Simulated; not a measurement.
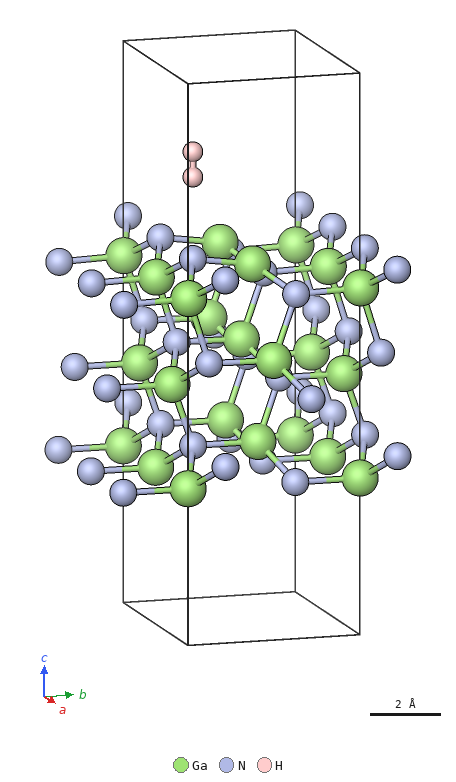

Figure 1. The input geometry (ball-and-stick view of the cell of the calculation, with the vacuum cut short, seen slightly off an axis; bonded neighbours outside the cell are drawn too). Near neighbours in the crystal (not all of them lie inside the picture): Ga has 3 N at 1.82 to 1.96 Å; N has 3 Ga at 1.82 to 1.96 Å; Ga has 4 N at 1.90 to 2.05 Å; N has 4 Ga at 1.91 to 2.05 Å; H has 1 H at 0.75 Å.

## Geometry relaxation of Ga$_{6}$HN$_{6}$ (part 1 of 4)

- system: Ga$_{6}$HN$_{6}$ (slab, 26 atoms in the cell)
- method: DFT PBE+D3(BJ), scalar-relativistic, plane waves, PAW, no spin polarisation

The structure derives from an entry of the Crystallography Open Database. The input holds or restrains some coordinates. It belongs to a series of runs on one base structure; here: 1 H2 a cell, upright, over a top N site.

## Input file
```yaml
crystal:
  lattice:
    - [6.3931260417, 0.0, 0.0]
    - [0.0, 5.2085710379, 0.0]
    - [0.0, 0.0, 25.209377822]
  atoms:
    - { symbol: Ga, position: [0.5, 0.000811033, 0.317342223] }
    - { symbol: Ga, position: [0.0, 0.000811033, 0.317342223] }
    - { symbol: "N", position: [0.5, 0.624188967, 0.317342223] }
    - { symbol: "N", position: [0.0, 0.624188967, 0.317342223] }
    - { symbol: Ga, position: [0.75, 0.500811033, 0.3539463895] }
    - { symbol: Ga, position: [0.25, 0.500811033, 0.3539463895] }
    - { symbol: "N", position: [0.75, 0.124188967, 0.3539463895] }
    - { symbol: "N", position: [0.25, 0.124188967, 0.3539463895] }
    - { symbol: Ga, position: [0.75, 0.000811033, 0.4271547222] }
    - { symbol: Ga, position: [0.25, 0.000811033, 0.4271547222] }
    - { symbol: "N", position: [0.75, 0.624188967, 0.4271547222] }
    - { symbol: "N", position: [0.25, 0.624188967, 0.4271547222] }
    - { symbol: Ga, position: [0.0, 0.4985576257, 0.4616273319] }
    - { symbol: Ga, position: [0.5, 0.4985576257, 0.4616273319] }
    - { symbol: "N", position: [0.0, 0.1230416531, 0.462745943] }
    - { symbol: "N", position: [0.5, 0.1230416531, 0.462745943] }
    - { symbol: Ga, position: [0.0, 0.0043178379, 0.5402968089] }
    - { symbol: Ga, position: [0.5, 0.0043178379, 0.5402968089] }
    - { symbol: "N", position: [0.0, 0.6288801647, 0.5377354624] }
    - { symbol: "N", position: [0.5, 0.6288801647, 0.5377354624] }
    - { symbol: Ga, position: [0.25, 0.4696438568, 0.562605624] }
    - { symbol: Ga, position: [0.75, 0.4696438568, 0.562605624] }
    - { symbol: "N", position: [0.25, 0.1227596383, 0.5727097341] }
    - { symbol: "N", position: [0.75, 0.1227596383, 0.5727097341] }
    - { symbol: H, position: [0.75, 0.1227596383, 0.6687057566] }
    - { symbol: H, position: [0.75, 0.1227596383, 0.69845659] }
basis:
  ecutwfc: 420
kpoints:
  mp_grid: { grid: [3, 3, 1] }
hamiltonian:
  xc: pbe
  dispersion: d3bj
scf:
  occupations: { method: gaussian, width: 0.05 }
output:
  forces: true
  eigenvalues: true
relax:
  adjacent_minimum: "off"
  f_tol: 0.04
  max_steps: 100
  constraints: [{ sites: [0, 1, 2, 3, 4, 5, 6, 7, 8, 9, 10, 11] }]
efield:
  axis: 3
  dipole_correction: true
  ramp_width: 0.04
```

Machine: 4 threads of Intel Xeon @ 2.50GHz (Skylake/Cascade Lake), 192 GiB of memory available, shared host.

Command:
```bash
dft run input.yaml --threads 4 --pin off --max-ram 10240MiB --backend cpu --events-out ev --progress --plain --runs-dir out
```

## Output
```
Engine: dft, x86_64-unknown-linux-gnu
Pseudopotentials: kind: paw
Pseudopotential: Ga, paw, valence charge 13, recommended cutoff 420 eV (normal), Ga.paw
Pseudopotential: N, paw, valence charge 5, recommended cutoff 420 eV (normal), N.paw
Pseudopotential: H, paw, valence charge 1, recommended cutoff 420 eV (normal), H.paw
Functional definition: PBE
  parameter kappa = 0.804
  parameter beta = 0.06672455060314922
  exchange = pbe_x(kappa = kappa, mu = beta*pi^2/3)
  correlation = pbe_c(beta = beta)
Crystal: 26 atoms, lattice volume = 839.448 Å³
Basis set: ecut = 420 eV, 16457 PW (Γ), exchange–correlation on 90×72×360 points (8 copies of the dense FFT grid, shifted against one another)
Bands: 135, of which v1, the nominal top of the filled ones, is band 109 counted from 1 (108 counted from 0)
Symmetry: 2 space group operations
Space group: Pm (ITA 6), of the structure as read, at distance tolerance 9.4e-5 Å
k-points: 4 of 9 (time reversal used)
Non-local potential: Ga, projectors of the file, l = 0: 2, l = 1: 2, l = 2: 3, l = 3: 1
Non-local potential: N, projectors of the file, l = 0: 2, l = 1: 2, l = 2: 1
Non-local potential: H, projectors of the file, l = 0: 2, l = 1: 1
PAW form: soft (Blöchl's): semilocal exchange-correlation on the pseudo side does not see the compensation charge
PAW one-centre angular grid: Ga, 590 points (default); XC on 64 Gauss nodes
PAW one-centre angular grid: N, 110 points (default); XC on 64 Gauss nodes
PAW one-centre angular grid: H, 110 points (default); XC on 64 Gauss nodes
Initial density: superposition of atomic densities (neutral atoms: chi_scale 0, normalization atom), corrected by the library's trained network
Initial wavefunctions: pseudopotential atomic-orbital guess
Functional: x = pbe(κ = 0.804, μ = 0.2195149727645171), c = pbe(β = 0.06672455060314922)
SCF iter   1: F=—  HF=-50043.764944 eV  |F-HF|=—  |Δ(HF+E_count)|=         —  Δρ=2.00e-3  dr2=1.35e-1  ethr=1.77e-3  p=0.030 e·Å  D=6.44e-3 V/Å  ΔV_dip=-0.16 eV  dr2_dipole=5.24e-3  V_vac-E_F(+/−)=4.38/4.54 eV  ⟨swp⟩=6.5  Hψ=2171  notcnv=0  defer=57
efield: sawtooth ramp at fractional position 0.9879 (placed from the atoms, in the widest stretch of the axis that holds none; the zero of the levels goes with the place), width 0.0400; the density the first Hamiltonian is built on has a dipole p = 0.030 e·Å; the dipole correction subtracts the counter field D = 6.44e-3 V/Å, which shifts the + side's vacuum level by -0.16 eV against the − side's; the planar-averaged density in the ramp window peaks in size at 2.9e-5 e/Å³
preconditioner: auto → Resta (q_TF=auto, 2.179 Å⁻¹)  ε∞=2.5  [insulator: Δε(μ)=0.656 eV  Ē_g=15.497 eV  σ=0.050 eV  W_gap=1.00  n_scr=142 (ndim 8)  ℏωp=18.9 eV  f_vac=0.614  D(μ)=0.00/eV (n_scr^D=0)  ε∞_Penn≈2.5  vacuum switching on, ρ_ref=1.7e-2 e/Å³]
SCF iter   2: F=—  HF=-50043.745097 eV  |F-HF|=—  |Δ(HF+E_count)|=   1.98e-2  Δρ=1.19e-3  dr2=1.57e-2  ethr=6.20e-5  p=-0.041 e·Å  D=-8.87e-3 V/Å  ΔV_dip=0.22 eV  dr2_dipole=4.26e-5  V_vac-E_F(+/−)=4.90/4.68 eV  ⟨swp⟩=2.2  Hψ=757  notcnv=0  defer=87
SCF iter   3: F=—  HF=-50043.744092 eV  |F-HF|=—  |Δ(HF+E_count)|=   1.01e-3  Δρ=5.42e-4  dr2=2.96e-3  ethr=7.21e-6  p=-0.048 e·Å  D=-1.03e-2 V/Å  ΔV_dip=0.26 eV  dr2_dipole=1.52e-4  V_vac-E_F(+/−)=4.94/4.68 eV  ⟨swp⟩=2.0  Hψ=855  notcnv=0  defer=87
SCF iter   4: F=—  HF=-50043.744288 eV  |F-HF|=—  |Δ(HF+E_count)|=   1.96e-4  Δρ=2.77e-4  dr2=9.42e-4  ethr=1.36e-6  p=-0.061 e·Å  D=-1.32e-2 V/Å  ΔV_dip=0.33 eV  dr2_dipole=1.30e-5  V_vac-E_F(+/−)=5.02/4.69 eV  ⟨swp⟩=3.0  Hψ=887  notcnv=0  defer=87
SCF iter   5: F=—  HF=-50043.744395 eV  |F-HF|=—  |Δ(HF+E_count)|=   1.07e-4  Δρ=1.00e-4  dr2=1.03e-4  ethr=4.32e-7  p=-0.064 e·Å  D=-1.37e-2 V/Å  ΔV_dip=0.35 eV  dr2_dipole=1.29e-5  V_vac-E_F(+/−)=5.06/4.71 eV  ⟨swp⟩=2.2  Hψ=657  notcnv=0  defer=87
SCF iter   6: F=-50043.744423 eV  HF=-50043.744417 eV  |F-HF|=5.77e-6  |Δ(HF+E_count)|=   2.19e-5  Δρ=3.70e-5  dr2=1.13e-5  ethr=1.83e-8  p=-0.067 e·Å  D=-1.44e-2 V/Å  ΔV_dip=0.36 eV  dr2_dipole=1.76e-7  V_vac-E_F(+/−)=5.07/4.71 eV  ⟨swp⟩=17.2  Hψ=3497  notcnv=0
SCF 1 converged in 6 iterations: F = -50043.744423 eV  dr2 = 1.13e-5
  greatest PAW one-centre occupation: 0.996 electrons in one spin orbital (limit 2), on the Ga atom at site 17 (counted from 0), in its partial waves of l = 2
relax step   1: F+E_penalty+E_count = -50043.74442310 eV  Δ(F+E_penalty+E_count) = +0.000e0 eV  max|allowed force component| = 2.395e-1 eV/Å  Δτ_max = 0.0000 Å  (6 SCF iters, dr2 threshold 4.00e-5 eV, accepted)
Initial density: handed on by an earlier stage of this run
Initial wavefunctions: those handed on with the density
iter 1 solved again at ethr=1.07e-4 eV; its pass at ethr=3.10e-3 eV (dr2=2.32e-1 eV) is discarded
SCF iter   1: F=—  HF=-50043.815871 eV  |F-HF|=—  |Δ(HF+E_count)|=         —  Δρ=6.65e-3  dr2=2.32e-1  ethr=1.07e-4  p=-0.067 e·Å  D=-1.44e-2 V/Å  ΔV_dip=0.36 eV  dr2_dipole=1.25e-4  V_vac-E_F(+/−)=5.08/4.71 eV  ⟨swp⟩=1.2  Hψ=1585  notcnv=0  defer=73
efield: sawtooth ramp at fractional position 0.9879 (handed on by an earlier solve), width 0.0400; the density the first Hamiltonian is built on has a dipole p = -0.067 e·Å; the dipole correction subtracts the counter field D = -1.44e-2 V/Å, which shifts the + side's vacuum level by +0.36 eV against the − side's; the planar-averaged density in the ramp window peaks in size at 8.4e-6 e/Å³
preconditioner: auto → Resta (q_TF=auto, 2.179 Å⁻¹)  ε∞=2.5  [insulator: Δε(μ)=0.707 eV  Ē_g=15.580 eV  σ=0.050 eV  W_gap=1.00  n_scr=142 (ndim 8)  ℏωp=18.9 eV  f_vac=0.614  D(μ)=0.00/eV (n_scr^D=0)  ε∞_Penn≈2.5  vacuum switching on, ρ_ref=1.8e-2 e/Å³]
SCF iter   2: F=—  HF=-50043.758942 eV  |F-HF|=—  |Δ(HF+E_count)|=   5.69e-2  Δρ=2.66e-3  dr2=3.37e-2  ethr=1.07e-4  p=-0.085 e·Å  D=-1.84e-2 V/Å  ΔV_dip=0.46 eV  dr2_dipole=5.95e-5  V_vac-E_F(+/−)=5.17/4.71 eV  ⟨swp⟩=3.0  Hψ=473  notcnv=0  defer=73
SCF iter   3: F=—  HF=-50043.753689 eV  |F-HF|=—  |Δ(HF+E_count)|=   5.25e-3  Δρ=3.43e-4  dr2=1.18e-3  ethr=1.55e-5  p=-0.065 e·Å  D=-1.41e-2 V/Å  ΔV_dip=0.36 eV  dr2_dipole=4.86e-5  V_vac-E_F(+/−)=5.08/4.72 eV  ⟨swp⟩=3.0  Hψ=554  notcnv=0  defer=73
SCF iter   4: F=—  HF=-50043.754106 eV  |F-HF|=—  |Δ(HF+E_count)|=   4.17e-4  Δρ=2.60e-4  dr2=1.40e-3  ethr=5.42e-7  p=-0.067 e·Å  D=-1.44e-2 V/Å  ΔV_dip=0.36 eV  dr2_dipole=3.97e-4  V_vac-E_F(+/−)=5.07/4.70 eV  ⟨swp⟩=2.5  Hψ=713  notcnv=0  defer=78
SCF iter   5: F=—  HF=-50043.753871 eV  |F-HF|=—  |Δ(HF+E_count)|=   2.36e-4  Δρ=5.44e-5  dr2=3.41e-5  ethr=5.42e-7  p=-0.057 e·Å  D=-1.23e-2 V/Å  ΔV_dip=0.31 eV  dr2_dipole=4.21e-7  V_vac-E_F(+/−)=5.03/4.72 eV  ⟨swp⟩=2.0  Hψ=857  notcnv=0  defer=78
SCF iter   6: F=—  HF=-50043.753867 eV  |F-HF|=—  |Δ(HF+E_count)|=   3.90e-6  Δρ=2.34e-5  dr2=5.20e-6  ethr=1.56e-8  p=-0.057 e·Å  D=-1.23e-2 V/Å  ΔV_dip=0.31 eV  dr2_dipole=1.58e-11  V_vac-E_F(+/−)=5.03/4.72 eV  ⟨swp⟩=3.0  Hψ=889  notcnv=0  defer=78
SCF iter   7: F=-50043.753869 eV  HF=-50043.753869 eV  |F-HF|=6.70e-8  |Δ(HF+E_count)|=   2.10e-6  Δρ=7.61e-6  dr2=6.45e-7  ethr=1.64e-9  p=-0.057 e·Å  D=-1.23e-2 V/Å  ΔV_dip=0.31 eV  dr2_dipole=4.54e-12  V_vac-E_F(+/−)=5.03/4.72 eV  ⟨swp⟩=15.8  Hψ=2782  notcnv=0
SCF 2 converged in 7 iterations: F = -50043.753869 eV  dr2 = 6.45e-7
relax step   2: F+E_penalty+E_count = -50043.75386896 eV  Δ(F+E_penalty+E_count) = -9.446e-3 eV  max|allowed force component| = 5.214e-2 eV/Å  Δτ_max = 0.1935 Å  (7 SCF iters, dr2 threshold 3.59e-6 eV, accepted)
[... from here on the SCF iterations and repeated set-up lines of each step are left out, up to the last step ...]
SCF 3 converged in 7 iterations: F = -50043.754417 eV  dr2 = 8.51e-8
relax step   3: F+E_penalty+E_count = -50043.75441670 eV  Δ(F+E_penalty+E_count) = -5.477e-4 eV  max|allowed force component| = 1.040e-2 eV/Å  Δτ_max = 0.0494 Å  (7 SCF iters, accepted)
SCF 4 converged in 8 iterations: F = -50043.754958 eV  dr2 = 4.22e-9
relax step   4: F+E_penalty+E_count = -50043.75495803 eV  Δ(F+E_penalty+E_count) = -5.413e-4 eV  max|allowed force component| = 2.671e-2 eV/Å  Δτ_max = 0.0938 Å  (8 SCF iters, accepted)
SCF 5 converged in 8 iterations: F = -50043.755950 eV  dr2 = 1.02e-8
relax step   5: F+E_penalty+E_count = -50043.75594983 eV  Δ(F+E_penalty+E_count) = -9.918e-4 eV  max|allowed force component| = 3.677e-2 eV/Å  Δτ_max = 0.1987 Å  (8 SCF iters, accepted)
SCF 6 converged in 7 iterations: F = -50043.757748 eV  dr2 = 1.44e-8
relax step   6: F+E_penalty+E_count = -50043.75774795 eV  Δ(F+E_penalty+E_count) = -1.798e-3 eV  max|allowed force component| = 1.461e-1 eV/Å  Δτ_max = 0.1904 Å  (7 SCF iters, accepted)
SCF 7 converged in 5 iterations: F = -50043.760088 eV  dr2 = 3.24e-6
relax step   7: F+E_penalty+E_count = -50043.76008840 eV  Δ(F+E_penalty+E_count) = -2.340e-3 eV  max|allowed force component| = 1.881e-1 eV/Å  Δτ_max = 0.1911 Å  (5 SCF iters, dr2 threshold 2.13e-5 eV, accepted)
SCF 8 converged in 5 iterations: F = -50043.764227 eV  dr2 = 1.25e-5
relax step   8: F+E_penalty+E_count = -50043.76422667 eV  Δ(F+E_penalty+E_count) = -4.138e-3 eV  max|allowed force component| = 9.703e-2 eV/Å  Δτ_max = 0.1949 Å  (5 SCF iters, dr2 threshold 3.54e-5 eV, accepted)
SCF 9 converged in 7 iterations: F = -50043.768654 eV  dr2 = 1.93e-7
relax step   9: F+E_penalty+E_count = -50043.76865421 eV  Δ(F+E_penalty+E_count) = -4.428e-3 eV  max|allowed force component| = 1.305e-1 eV/Å  Δτ_max = 0.1953 Å  (7 SCF iters, dr2 threshold 2.51e-6 eV, accepted)
SCF 10 converged in 6 iterations: F = -50043.774078 eV  dr2 = 2.23e-6
relax step  10: F+E_penalty+E_count = -50043.77407829 eV  Δ(F+E_penalty+E_count) = -5.424e-3 eV  max|allowed force component| = 1.187e-1 eV/Å  Δτ_max = 0.1986 Å  (6 SCF iters, dr2 threshold 4.54e-6 eV, accepted)
SCF 11 converged in 5 iterations: F = -50043.780046 eV  dr2 = 9.89e-6
relax step  11: F+E_penalty+E_count = -50043.78004608 eV  Δ(F+E_penalty+E_count) = -5.968e-3 eV  max|allowed force component| = 1.438e-1 eV/Å  Δτ_max = 0.1947 Å  (5 SCF iters, dr2 threshold 1.16e-5 eV, accepted)
SCF 12 converged in 5 iterations: F = -50043.787400 eV  dr2 = 8.12e-6
relax step  12: F+E_penalty+E_count = -50043.78739951 eV  Δ(F+E_penalty+E_count) = -7.353e-3 eV  max|allowed force component| = 1.344e-1 eV/Å  Δτ_max = 0.1950 Å  (5 SCF iters, dr2 threshold 1.71e-5 eV, accepted)
SCF 13 converged in 5 iterations: F = -50043.796074 eV  dr2 = 7.26e-6
relax step  13: F+E_penalty+E_count = -50043.79607375 eV  Δ(F+E_penalty+E_count) = -8.674e-3 eV  max|allowed force component| = 1.345e-1 eV/Å  Δτ_max = 0.1997 Å  (5 SCF iters, dr2 threshold 1.58e-5 eV, accepted)
SCF 14 converged in 5 iterations: F = -50043.806077 eV  dr2 = 6.99e-6
relax step  14: F+E_penalty+E_count = -50043.80607708 eV  Δ(F+E_penalty+E_count) = -1.000e-2 eV  max|allowed force component| = 1.205e-1 eV/Å  Δτ_max = 0.1990 Å  (5 SCF iters, dr2 threshold 1.58e-5 eV, accepted)
SCF 15 converged in 6 iterations: F = -50043.816942 eV  dr2 = 5.51e-6
relax step  15: F+E_penalty+E_count = -50043.81694220 eV  Δ(F+E_penalty+E_count) = -1.087e-2 eV  max|allowed force component| = 1.080e-1 eV/Å  Δτ_max = 0.1970 Å  (6 SCF iters, dr2 threshold 1.16e-5 eV, accepted)
SCF 16 converged in 7 iterations: F = -50043.828160 eV  dr2 = 1.10e-7
relax step  16: F+E_penalty+E_count = -50043.82815951 eV  Δ(F+E_penalty+E_count) = -1.122e-2 eV  max|allowed force component| = 8.991e-2 eV/Å  Δτ_max = 0.1957 Å  (7 SCF iters, dr2 threshold 9.35e-6 eV, accepted)
SCF 17 converged in 6 iterations: F = -50043.838039 eV  dr2 = 4.67e-6
relax step  17: F+E_penalty+E_count = -50043.83803871 eV  Δ(F+E_penalty+E_count) = -9.879e-3 eV  max|allowed force component| = 6.850e-2 eV/Å  Δτ_max = 0.1946 Å  (6 SCF iters, dr2 threshold 5.60e-6 eV, accepted)
SCF 18 converged in 7 iterations: F = -50043.843063 eV  dr2 = 4.90e-7
relax step  18: F+E_penalty+E_count = -50043.84306309 eV  Δ(F+E_penalty+E_count) = -5.024e-3 eV  max|allowed force component| = 3.532e-2 eV/Å  Δτ_max = 0.1950 Å  (7 SCF iters, dr2 threshold 2.72e-6 eV, accepted)
iter 1 solved again at ethr=2.23e-10 eV; its pass at ethr=3.10e-3 eV (dr2=4.87e-7 eV) is discarded
SCF iter   1: F=—  HF=-50043.842991 eV  |F-HF|=—  |Δ(HF+E_count)|=         —  Δρ=7.18e-6  dr2=4.87e-7  ethr=2.23e-10  p=0.032 e·Å  D=6.94e-3 V/Å  ΔV_dip=-0.18 eV  dr2_dipole=1.36e-8  V_vac-E_F(+/−)=4.52/4.70 eV  ⟨swp⟩=1.0  Hψ=1280  notcnv=0
efield: sawtooth ramp at fractional position 0.9879 (handed on by an earlier solve), width 0.0400; the density the first Hamiltonian is built on has a dipole p = 0.032 e·Å; the dipole correction subtracts the counter field D = 6.94e-3 V/Å, which shifts the + side's vacuum level by -0.18 eV against the − side's; the planar-averaged density in the ramp window peaks in size at 8.6e-6 e/Å³
preconditioner: auto → Resta (q_TF=auto, 2.179 Å⁻¹)  ε∞=2.5  [insulator: Δε(μ)=0.757 eV  Ē_g=15.546 eV  σ=0.050 eV  W_gap=1.00  n_scr=142 (ndim 8)  ℏωp=18.9 eV  f_vac=0.616  D(μ)=0.00/eV (n_scr^D=0)  ε∞_Penn≈2.5  vacuum switching on, ρ_ref=1.8e-2 e/Å³]
SCF iter   2: F=—  HF=-50043.843063 eV  |F-HF|=—  |Δ(HF+E_count)|=   7.19e-5  Δρ=4.38e-6  dr2=1.88e-7  ethr=2.23e-10  p=0.032 e·Å  D=6.95e-3 V/Å  ΔV_dip=-0.18 eV  dr2_dipole=2.77e-9  V_vac-E_F(+/−)=4.52/4.70 eV  ⟨swp⟩=2.0  Hψ=888  notcnv=0
SCF iter   3: F=-50043.843063 eV  HF=-50043.843063 eV  |F-HF|=8.85e-8  |Δ(HF+E_count)|=   8.60e-8  Δρ=2.48e-6  dr2=5.55e-8  ethr=4.59e-11  p=0.032 e·Å  D=6.95e-3 V/Å  ΔV_dip=-0.18 eV  dr2_dipole=5.31e-10  V_vac-E_F(+/−)=4.52/4.70 eV  ⟨swp⟩=7.5  Hψ=2136  notcnv=0
SCF 19 converged in 3 iterations: F = -50043.843063 eV  dr2 = 5.55e-8
relax step  19: F+E_penalty+E_count = -50043.84306332 eV  Δ(F+E_penalty+E_count) = -2.281e-7 eV  max|allowed force component| = 3.529e-2 eV/Å  Δτ_max = 0.0000 Å  (3 SCF iters, accepted)
```

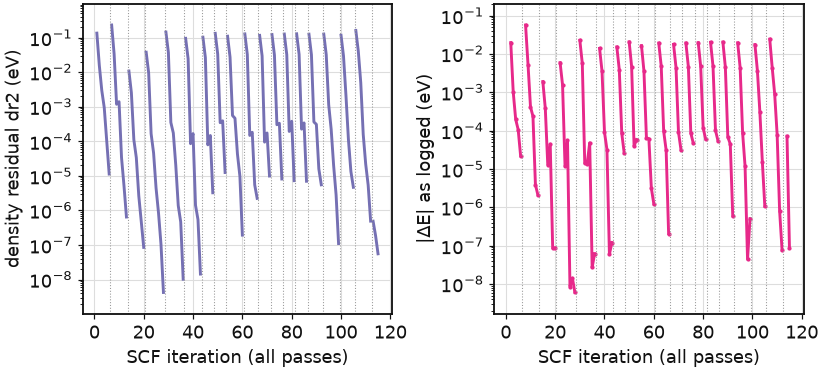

Figure 2. Convergence of the self-consistent field: density residual dr2 and size of the energy change against the SCF iteration. The dotted lines part the SCF passes of the relaxation: geometry steps, rejected trials and re-solves on a re-selected basis. The 19 passes take 3 to 8 iterations each, 115 in all.

Run time: the PBE+D3(BJ) relaxation behind this (26 atoms in its input) took 7.3 min of wall time on 4 threads of Intel Xeon Platinum 8259CL (Skylake/Cascade Lake). The machine was shared, so the time is rough. The program was a development build.
